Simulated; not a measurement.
Geometry relaxation, with input and output: HfSiO4 (part 2 of 2)

Continued. System: HfSiO4 (I4₁/amd, 12 atoms in the cell). Method: DFT PBE, scalar-relativistic, plane waves, PAW, no spin polarisation; cutoff 420 eV, 6×6×6 k-mesh, Gaussian smearing of 0.02 eV. The structure derives from a Materials Project entry.

Geometry of the input (Å; fractional positions):
```
-3.3198  3.3198  3.0063
3.3198  -3.3198  3.0063
3.3198  3.3198  -3.0063
Hf 0.0000  0.0000  0.0000
Hf 0.7500  0.2500  0.5000
Si 0.2500  0.7500  0.5000
Si 0.5000  0.5000  0.0000
O  0.1348  0.3193  0.8155
O  0.0693  0.7538  0.6845
O  0.0693  0.3848  0.3155
O  0.5038  0.3193  0.1845
O  0.6807  0.4962  0.8155
O  0.6152  0.9307  0.6845
O  0.2462  0.9307  0.3155
O  0.6807  0.8652  0.1845
```

Output, continued:
```
--- Per-component energies (eV) ---
  E_band       = -257.671838
  E_kinetic    = 2341.734415
  E_local      = -16119.746107  (includes V_loc(G=0)·N_el)
  E_nonlocal   = -2054.265567
  E_hartree    = 7198.657837
  E_xc         = -1303.166001
  E_vxc        = -1382.677261  (∫ρ·V_xc dr)
  E_paw        = -16146.192213  (= ΣΔE_a)
  E_vpaw       = 2559.947290  (= ΣTr[D̂ρ^β])
  E_aug_tail   = 0.019995  (compensation charges beyond the density's cutoff)
  E_ewald      = -11188.790092
  E_smearing   = -0.000000  (= −TS)
  E_closure    = 0.000000  (closes the sum)
  Σ components = -37271.747733   (vs F -37271.747733, Δ=0.00e0)
--- Forces (eV/Å), atoms counted from 1 ---
  atom   1  Hf    -0.00000000    -0.00000000     0.00000000
  atom   2  Hf     0.00000000    -0.00000000     0.00000000
  atom   3  Si    -0.00000000     0.00000000     0.00000000
  atom   4  Si     0.00000000    -0.00000000     0.00000000
  atom   5  O      0.00000000     0.00160376     0.00017982
  atom   6  O     -0.00160376    -0.00000000     0.00017982
  atom   7  O      0.00160376     0.00000000     0.00017982
  atom   8  O      0.00000000    -0.00160376     0.00017982
  atom   9  O      0.00160376     0.00000000    -0.00017982
  atom  10  O      0.00000000    -0.00160376    -0.00017982
  atom  11  O      0.00000000     0.00160376    -0.00017982
  atom  12  O     -0.00160376    -0.00000000    -0.00017982
  max |Σ_I F_I| component: 1.06e-17 eV/Å
--- Stress (GPa, compression-positive) ---
        0.017943       0.000000       0.000000
        0.000000       0.017943       0.000000
        0.000000       0.000000      -0.038744
  P = ⅓ Tr σ = -0.0010 GPa (-0.010 kbar)
--- Band table (eV; the first three rows and the last of 30) ---
  k-point 0: bands = ["-50.8908", "-50.8836", "-19.6672", "-19.6672", "-19.5993", "-19.5897", "-19.5074", "-19.5074", "-9.3979", "-8.4041", "-7.6262", "-7.5143", "-7.0497", "-7.0497", "-7.0178", "-7.0178", "-0.7909", "-0.7877", "-0.7839", "-0.7839", "-0.7722", "-0.7722", "-0.7668", "-0.7667", "-0.7666", "-0.7616", "-0.7560", "-0.7560", "-0.7544", "-0.7544", "2.0332", "3.6034", "3.9447", "4.4330", "4.4330", "5.1727", "5.4108", "5.6980", "6.4259", "6.5861", "6.5861", "6.7836", "7.2169", "7.2169", "8.0911", "8.0911", "8.8465", "8.8465", "8.8909", "8.9428", "9.0525", "9.0525", "9.1103", "9.6277", "15.2909", "15.5941", "15.6028", "15.7295", "15.7295", "16.6208", "16.6768", "16.8625", "16.8625", "17.5417", "18.6662", "19.2472"]
  k-point 1: bands = ["-50.8904", "-50.8841", "-19.6723", "-19.6573", "-19.6044", "-19.5829", "-19.5190", "-19.5041", "-9.3062", "-8.4211", "-7.5908", "-7.4928", "-7.1018", "-7.1005", "-7.0820", "-7.0548", "-0.7930", "-0.7866", "-0.7865", "-0.7812", "-0.7765", "-0.7708", "-0.7690", "-0.7673", "-0.7671", "-0.7651", "-0.7631", "-0.7557", "-0.7547", "-0.7516", "2.2523", "3.7736", "4.1094", "4.3727", "4.4443", "5.3684", "5.5773", "5.8638", "5.9458", "6.1890", "6.8139", "7.0326", "7.0407", "7.0991", "8.0771", "8.1660", "8.6679", "8.7392", "8.8139", "8.8345", "8.8923", "8.9474", "9.1141", "9.5162", "15.1975", "15.3770", "15.6386", "15.7174", "16.0747", "16.6550", "16.6695", "16.8643", "17.0397", "17.9717", "18.9242", "19.2590"]
  k-point 2: bands = ["-50.8890", "-50.8854", "-19.6733", "-19.6337", "-19.6296", "-19.5508", "-19.5499", "-19.5057", "-9.0595", "-8.5138", "-7.4976", "-7.4368", "-7.2549", "-7.2188", "-7.1613", "-7.1491", "-0.7939", "-0.7917", "-0.7838", "-0.7836", "-0.7799", "-0.7776", "-0.7754", "-0.7695", "-0.7679", "-0.7670", "-0.7656", "-0.7544", "-0.7527", "-0.7524", "2.8290", "4.0143", "4.3614", "4.5555", "4.5815", "5.4200", "5.5359", "5.6013", "5.9984", "6.1478", "6.6041", "6.8087", "7.1311", "7.3784", "7.6416", "8.1543", "8.3505", "8.4121", "8.5351", "8.7707", "8.8006", "8.8780", "9.0569", "9.2559", "15.0431", "15.0698", "15.7235", "15.7910", "16.3771", "16.4300", "16.9277", "17.3232", "17.4354", "18.5147", "19.0418", "19.1499"]
  k-point 29: bands = ["-50.8872", "-50.8872", "-19.6791", "-19.6791", "-19.5955", "-19.5955", "-19.4971", "-19.4971", "-8.8469", "-8.8469", "-7.6623", "-7.6623", "-7.1212", "-7.1212", "-6.9610", "-6.9610", "-0.7875", "-0.7875", "-0.7844", "-0.7844", "-0.7738", "-0.7738", "-0.7732", "-0.7732", "-0.7676", "-0.7676", "-0.7632", "-0.7632", "-0.7477", "-0.7477", "2.8143", "2.8143", "4.4913", "4.4913", "4.9329", "4.9329", "6.0037", "6.0037", "6.6541", "6.6541", "6.6969", "6.6969", "7.7195", "7.7195", "7.9162", "7.9162", "8.2042", "8.2042", "8.3435", "8.3435", "8.5828", "8.5828", "8.7500", "8.7500", "15.7423", "15.7423", "16.0570", "16.0570", "16.2231", "16.2231", "16.8773", "16.8773", "17.7112", "17.7112", "19.0974", "19.0974"]
--- Relaxed structure (4 steps of the walk, 4 accepted, 1 SCFs on fresh bases) ---
  F+E_penalty+E_count = -37271.74773308 eV   max|allowed force component| = 1.604e-3 eV/Å   (the final SCF, on the basis selected at the relaxed cell)
  cell:  # Å, volume = 132.7943 Å³
    - [-3.3224525180349045, 3.3224525180349045, 3.007473981903819]
    - [3.3224525180349045, -3.3224525180349045, 3.007473981903819]
    - [3.3224525180349045, 3.3224525180349045, -3.007473981903819]
  atoms:
    - { symbol: Hf, position: [-1.0351537927092401e-21, -4.4371440725882426e-21, 2.0411941679275453e-21] }
    - { symbol: Hf, position: [0.75, 0.25000000000000006, 0.5] }
    - { symbol: Si, position: [0.25000000000000006, 0.75, 0.5] }
    - { symbol: Si, position: [0.5, 0.5, 2.0411941679274587e-21] }
    - { symbol: O, position: [0.13472983011642284, 0.3189388943948074, 0.8157909357216157] }
    - { symbol: O, position: [0.06893889439480734, 0.7531479586731917, 0.6842090642783843] }
    - { symbol: O, position: [0.06893889439480731, 0.3847298301164229, 0.3157909357216156] }
    - { symbol: O, position: [0.5031479586731917, 0.3189388943948074, 0.18420906427838443] }
    - { symbol: O, position: [0.6810611056051928, 0.49685204132680816, 0.8157909357216155] }
    - { symbol: O, position: [0.6152701698835773, 0.9310611056051927, 0.6842090642783845] }
    - { symbol: O, position: [0.2468520413268084, 0.9310611056051927, 0.31579093572161565] }
    - { symbol: O, position: [0.6810611056051928, 0.8652701698835771, 0.18420906427838446] }
```

Trajectory as extended XYZ (Å, eV, eV/Å), 5 frames, from step=1 to step=5:
```
12
Lattice="-3.3198 3.3198 3.0063 3.3198 -3.3198 3.0063 3.3198 3.3198 -3.0063" Properties=species:S:1:pos:R:3:forces:R:3 step=1 energy=-37271.74710 pressure_GPa=0.38
Hf    0.0000    0.0000    0.0000    0.0000   0.0000   0.0000
Hf    0.0000    3.3198    1.5031    0.0000   0.0000   0.0000
Si    3.3198    0.0000    1.5031    0.0000   0.0000   0.0000
Si    0.0000    0.0000    3.0063    0.0000   0.0000   0.0000
O     3.3198    2.0947   -1.0864    0.0000   0.0167  -0.0217
O     4.5449    0.0000    0.4167   -0.0167   0.0000  -0.0217
O     2.0947    0.0000    0.4167    0.0167   0.0000  -0.0217
O     0.0000    1.2251    1.9199    0.0000  -0.0167  -0.0217
O     2.0947    3.3198    1.0864    0.0167   0.0000   0.0217
O     3.3198    1.2251    2.5895    0.0000  -0.0167   0.0217
O     3.3198   -1.2251    2.5895    0.0000   0.0167   0.0217
O     1.2251    0.0000    4.0927   -0.0167   0.0000   0.0217
12
Lattice="-3.3217 3.3217 3.0080 3.3217 -3.3217 3.0080 3.3217 3.3217 -3.0080" Properties=species:S:1:pos:R:3:forces:R:3 step=2 energy=-37271.74644 pressure_GPa=0.02
Hf    0.0000    0.0000    0.0000    0.0000   0.0000   0.0000
Hf    0.0000    3.3217    1.5040    0.0000   0.0000   0.0000
Si    3.3217    0.0000    1.5040    0.0000   0.0000   0.0000
Si    0.0000    0.0000    3.0080    0.0000   0.0000   0.0000
O     3.3217    2.0970   -1.0873    0.0000  -0.0035  -0.0296
O     4.5465    0.0000    0.4167    0.0035   0.0000  -0.0296
O     2.0970    0.0000    0.4167   -0.0035   0.0000  -0.0296
O     0.0000    1.2248    1.9207    0.0000   0.0035  -0.0296
O     2.0970    3.3217    1.0873   -0.0035   0.0000   0.0296
O     3.3217    1.2248    2.5913    0.0000   0.0035   0.0296
O     3.3217   -1.2248    2.5913    0.0000  -0.0035   0.0296
O     1.2248    0.0000    4.0953    0.0035   0.0000   0.0296
12
Lattice="-3.3224 3.3224 3.0077 3.3224 -3.3224 3.0077 3.3224 3.3224 -3.0077" Properties=species:S:1:pos:R:3:forces:R:3 step=3 energy=-37271.74643 pressure_GPa=-0.04
Hf    0.0000    0.0000    0.0000    0.0000   0.0000   0.0000
Hf    0.0000    3.3224    1.5038    0.0000   0.0000   0.0000
Si    3.3224    0.0000    1.5038    0.0000   0.0000   0.0000
Si    0.0000    0.0000    3.0077    0.0000   0.0000   0.0000
O     3.3224    2.0978   -1.0882    0.0000   0.0042  -0.0123
O     4.5470    0.0000    0.4157   -0.0042   0.0000  -0.0123
O     2.0978    0.0000    0.4157    0.0042   0.0000  -0.0123
O     0.0000    1.2246    1.9195    0.0000  -0.0042  -0.0123
O     2.0978    3.3224    1.0882    0.0042   0.0000   0.0123
O     3.3224    1.2246    2.5920    0.0000  -0.0042   0.0123
O     3.3224   -1.2246    2.5920    0.0000   0.0042   0.0123
O     1.2246    0.0000    4.0959   -0.0042   0.0000   0.0123
12
Lattice="-3.3225 3.3225 3.0075 3.3225 -3.3225 3.0075 3.3225 3.3225 -3.0075" Properties=species:S:1:pos:R:3:forces:R:3 step=4 energy=-37271.74651 pressure_GPa=-0.02
Hf    0.0000    0.0000    0.0000    0.0000   0.0000   0.0000
Hf    0.0000    3.3225    1.5037    0.0000   0.0000   0.0000
Si    3.3225    0.0000    1.5037    0.0000   0.0000   0.0000
Si    0.0000    0.0000    3.0075    0.0000   0.0000   0.0000
O     3.3225    2.0984   -1.0891    0.0000   0.0016   0.0002
O     4.5465    0.0000    0.4147   -0.0016   0.0000   0.0002
O     2.0984    0.0000    0.4147    0.0016   0.0000   0.0002
O     0.0000    1.2241    1.9184    0.0000  -0.0016   0.0002
O     2.0984    3.3225    1.0891    0.0016   0.0000  -0.0002
O     3.3225    1.2241    2.5928    0.0000  -0.0016  -0.0002
O     3.3225   -1.2241    2.5928    0.0000   0.0016  -0.0002
O     1.2241    0.0000    4.0965   -0.0016   0.0000  -0.0002
12
Lattice="-3.3225 3.3225 3.0075 3.3225 -3.3225 3.0075 3.3225 3.3225 -3.0075" Properties=species:S:1:pos:R:3:forces:R:3 step=5 energy=-37271.74773 pressure_GPa=-0.00
Hf    0.0000    0.0000    0.0000    0.0000   0.0000   0.0000
Hf    0.0000    3.3225    1.5037    0.0000   0.0000   0.0000
Si    3.3225    0.0000    1.5037    0.0000   0.0000   0.0000
Si    0.0000    0.0000    3.0075    0.0000   0.0000   0.0000
O     3.3225    2.0984   -1.0891    0.0000   0.0016   0.0002
O     4.5465    0.0000    0.4147   -0.0016   0.0000   0.0002
O     2.0984    0.0000    0.4147    0.0016   0.0000   0.0002
O     0.0000    1.2241    1.9184    0.0000  -0.0016   0.0002
O     2.0984    3.3225    1.0891    0.0016   0.0000  -0.0002
O     3.3225    1.2241    2.5928    0.0000  -0.0016  -0.0002
O     3.3225   -1.2241    2.5928    0.0000   0.0016  -0.0002
O     1.2241    0.0000    4.0965   -0.0016   0.0000  -0.0002
```

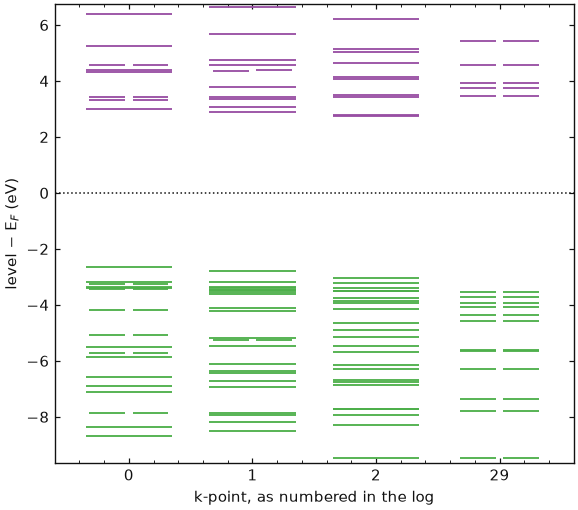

**Figure 1.** Kohn–Sham levels near the Fermi level (dotted) at the few k-points that the log prints; levels within 0.02 eV of each other stand side by side. Among these points the highest filled and lowest empty levels are 5.42 eV apart; the gap on the full mesh, 5.33 eV, has an edge at a point that isn't printed.

Cost: the PBE cell relaxation behind this (12 atoms in its input) took 11 s of wall time on 8 threads of Arm Neoverse V2, with a peak memory of 0.82 GiB. Command: `dft run input.yaml --threads 8 --pin off --max-ram 16384MiB --backend cpu --events-out ev --progress --plain --runs-dir out`. The host was shared with other jobs. The program was a development build.
